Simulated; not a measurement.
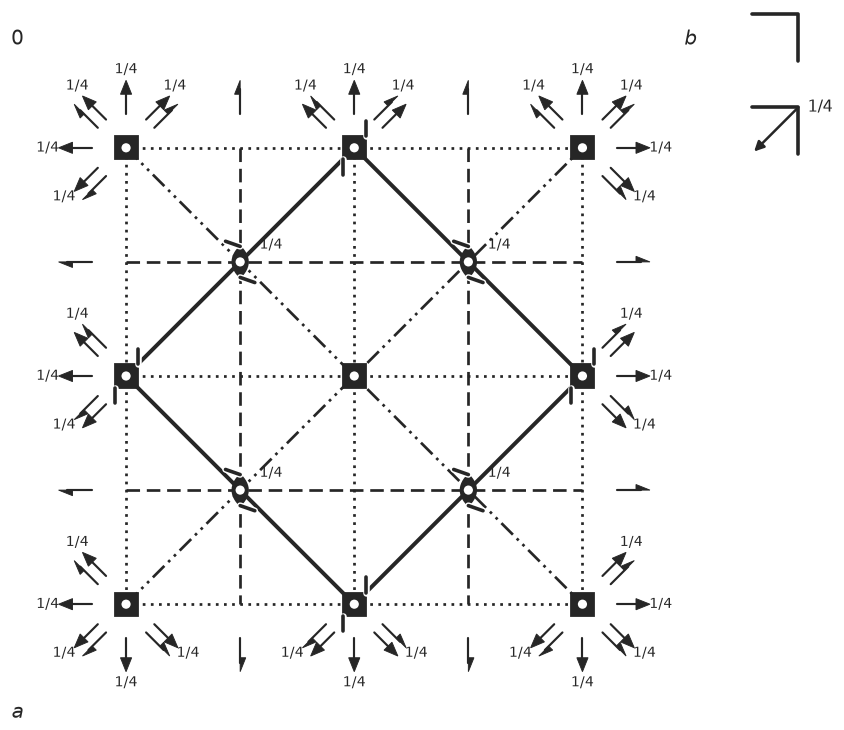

Symmetry elements of a space group, projected down c, computed from the operations of a computed or model structure of composition MnSn2.

Symbols follow the International Tables: origin at the upper left, the third axis towards the viewer; heavy, dashed, dotted, dash-dotted and dash-dot-dot lines are mirror, in-plane glide, out-of-plane glide, diagonal (n; with arrows d) and double (e) glide planes seen edge on; arrows at the rim are 2 (full head) and 2₁ (half head) axes in the plane; the corner sign is a plane parallel to the page; fractions are heights. Handed screw axes carry their printed symbol instead of tails.

### Give the Hermann–Mauguin symbol and number.

I4/mcm (No. 140); body-centred tetragonal, point group 4/mmm, 32 general positions a cell.

### List the elements shown.

4₂ axes along c at (0, 1/2), (1/2, 0); 4 axes along c at (0, 0), (1/2, 1/2); 2₁ axes along c at (1/4, 1/4), (1/4, 3/4), (3/4, 1/4), (3/4, 3/4); inversion centres at (0, 0), (0, 1/2), (1/4, 1/4; c height 1/4), (1/4, 3/4; c height 1/4), (1/2, 0), (1/2, 1/2), (3/4, 1/4; c height 1/4), (3/4, 3/4; c height 1/4); e glide planes holding c and [1 1 0] or [−1 1 0]; mirror planes holding c and [1 1 0] or [−1 1 0]; c glide planes normal to a, at x = 0, 1/2; b glide planes normal to a, at x = 1/4, 3/4; c glide planes normal to b, at y = 0, 1/2; a glide planes normal to b, at y = 1/4, 3/4; a mirror plane normal to c at height 0; an n glide plane normal to c at height 1/4; 2 axes along [1 1 0] at heights 0, 1/4; 2 axes along [−1 1 0] at heights 0, 1/4; 2 axes along a at height 1/4; 2 axes along b at height 1/4; 2₁ axes along [1 1 0] at heights 0, 1/4; 2₁ axes along [−1 1 0] at heights 0, 1/4; 2₁ axes along a at height 0; 2₁ axes along b at height 0. Heights repeat every half period; positions are (a, b) fractions, modulo 1.

### Write the general positions (in any order).

For each centring vector (0, 0, 0), (1/2, 1/2, 1/2):
x, y, z; −x, −y, −z; −y, x, z; y, −x, −z; −x, −y, z; x, y, −z; y, −x, z; −y, x, −z; x, −y, −z+1/2; −x, y, z+1/2; −y, −x, −z+1/2; y, x, z+1/2; −x, y, −z+1/2; x, −y, z+1/2; y, x, −z+1/2; −y, −x, z+1/2

Timing: a run of the PBE single point behind this (6 atoms in its input) took 29 s of wall time on one thread of AMD EPYC 9R45 (Zen 5), with a peak memory of 0.87 GiB. Launch command: `dft run input.yaml --threads 1 --pin off --max-ram 2560MiB --backend cpu --events-out ev --progress --plain --runs-dir out`. The host was shared, so the time is rough. The program was a development build.
